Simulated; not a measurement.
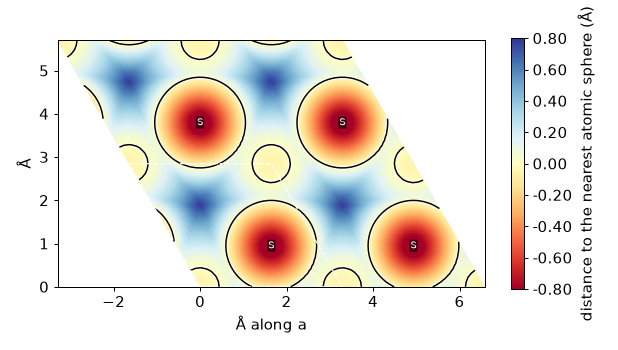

Map of the distance to the nearest atomic sphere in HfS (P-6m2, No. 187), computed on the section z = 0.500 (parallel to a and b; the dashed line is one cell). The black line marks the spheres' surfaces; positive values are empty space; unlabelled circles belong to atoms above or below the section.

Hard-sphere model; covalent radii (Cordero): Hf 1.75 Å, S 1.05 Å.

The cell is taken from the geometry relaxed at a target pressure of 15 GPa with the program, DFT PBE, scalar-relativistic, plane waves, PAW.

```
Hf S
1.0
     3.28994    0.00000    0.00000
    -1.64497    2.84917    0.00000
     0.00000    0.00000    3.38451
Hf S
1 1
Direct
  0.00000 0.00000 0.00000
  0.66667 0.33333 0.50000
```

> Where is the largest hole in this section, and how large is it?

At 0.333, 0.667, 0.500 (fractional), where the distance reaches 0.79 Å; it is enclosed by 6 Hf + 3 S. It is the largest hole of the crystal.

> How much of the crystal lies outside the spheres?

About 18 % of the cell's volume, and 57 % of this section's area.

> What can pass through?

The largest sphere that fits anywhere has a diameter of 1.59 Å; the largest that can travel through the crystal, about 0.3 Å.

The run behind this (2 atoms in its input) took 62 s on one thread (processor not recorded). The program was a development build.
